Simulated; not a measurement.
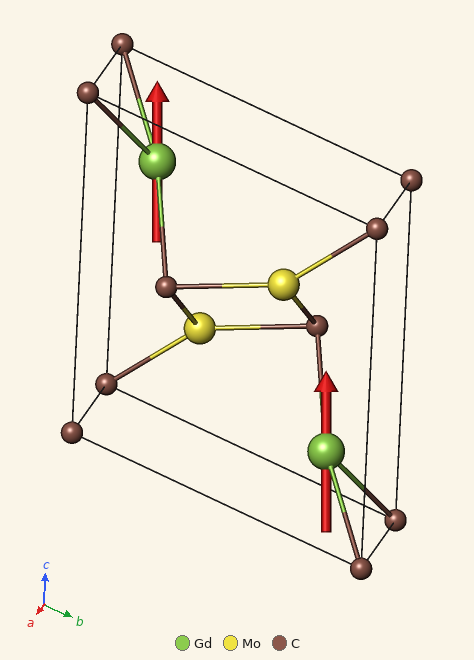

We look at a ball-and-stick model of the crystal slightly off an axis. Lines trace the edges of the cell (the run's own, in a reduced setting). Arrows are the site magnetic moments above 0.25 μB (those induced on non-metal atoms are left out); longer means larger, and red and blue are up and down (without spin-orbit coupling the axis itself is arbitrary).

This is the state reached for Gd2Mo2C3. Method used: DFT PBE, scalar-relativistic, plane waves, PAW. It ran with a kinetic-energy cutoff of 420 eV, k-points about 0.20 Å⁻¹ apart, Gaussian smearing of 0.05 eV, collinear spins.

**What do the arrows say about the order?**

Ferromagnetic (within this cell). Site moments: 2 Gd +6.9 μB. The net spin moment of the whole cell is 14.0 μB, including what lies between the atoms and on sites without an arrow.

It derives from a measured structure from the Crystallography Open Database. The cell was then strained or its atoms displaced on purpose. The program was used for an electronic-structure calculation on it.

Run time: the PBE single point behind this (7 atoms in its input) took 38 s on 4 threads of Intel Xeon Platinum 8559C (Emerald Rapids), with a peak memory of 2.3 GiB. The host was shared, so the time is rough. The program was a development build.
